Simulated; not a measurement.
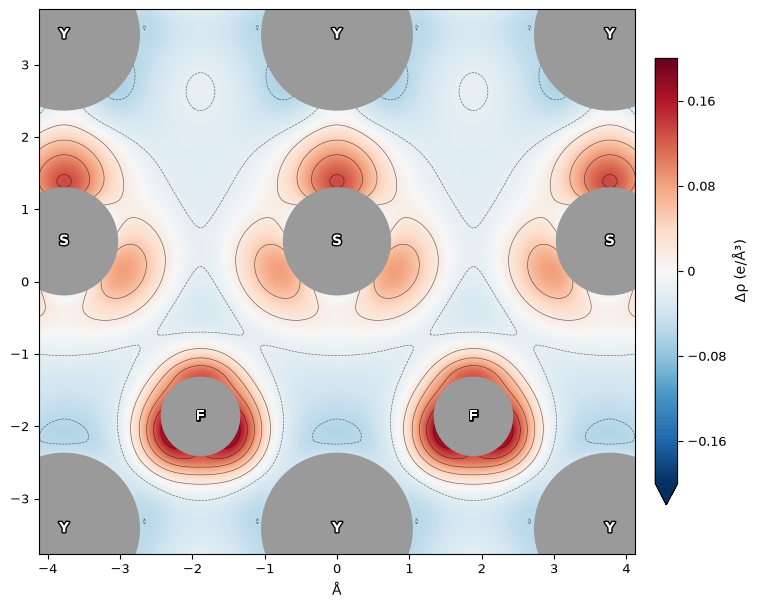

Figure 1: YSF. Density of the crystal less the sum of free-atom densities: a map on the (010) plane of the conventional cell, with grey discs over the atomic cores. Cores are masked to 1.0 Å (Y), 0.7 Å (S) and 0.6 Å (F).

Space group P4/nmm. The cell comes from a database of computed structures, not from a measurement.

Computed with DFT r2SCAN, scalar-relativistic, plane waves, PAW.

In a PAW calculation such maps are meaningful between the atoms, not at the nuclei.

The calculation's input:

```
crystal:
  lattice:
    - [3.77298504, 0.0, 0.0]
    - [0.0, 3.77298504, 0.0]
    - [0.0, 0.0, 6.82666712]
  atoms:
    - { symbol: "Y", position: [0.0, 0.5, 0.22722802] }
    - { symbol: "Y", position: [0.5, 0.0, 0.77277198] }
    - { symbol: S, position: [0.0, 0.5, 0.64556719] }
    - { symbol: S, position: [0.5, 0.0, 0.35443281] }
    - { symbol: F, position: [0.0, 0.0, 0.0] }
    - { symbol: F, position: [0.5, 0.5, 0.0] }
basis:
  ecutwfc: 500
  fft_grid_basis: typed
kpoints:
  mp_grid: { grid: [8, 8, 4] }
hamiltonian:
  xc: r2scan
  pseudopotentials: { kind: paw }
scf:
  occupations: { method: gaussian, width: 0.05 }
output:
  forces: true
  stress: true
  eigenvalues: true
  bader: true
  write_density: true
  volumetric_format: npy
  elf: true
```

Run with:

```sh
dft run input.yaml --threads 2 --pin off --max-ram 4096MiB --backend cpu --events-out ev --progress --plain --runs-dir out
```

The picture shows the conventional cell (a = 3.77 Å, b = 3.77 Å, c = 6.83 Å, α = 90.00°, β = 90.00°, γ = 90.00°).

Q: Read the map: where is density gained and where lost?

A: F–Y (2.44 Å): Δρ is −0.02 e/Å³ at the midpoint (close to a masked core, so read it with care).
- S–Y (2.81 Å): Δρ is +0.05 e/Å³ at the midpoint.
- Over the whole cell, outside the masked cores, the largest gain lies at the edge of the masked core of F, and the largest loss, 0.06 e/Å³, lies 1.4 Å from an yttrium nucleus and 1.9 Å from a fluorine one.
- In all about 0.25 e an atom is rearranged against the free atoms.
- Bader charges: Y +2.16, S −1.31 and F −0.85 e.

The run behind this (6 atoms in its input) took 43 s on 2 threads of Arm Neoverse N1, with a peak memory of 0.6 GiB. The host was shared with other jobs. The program was a development build.
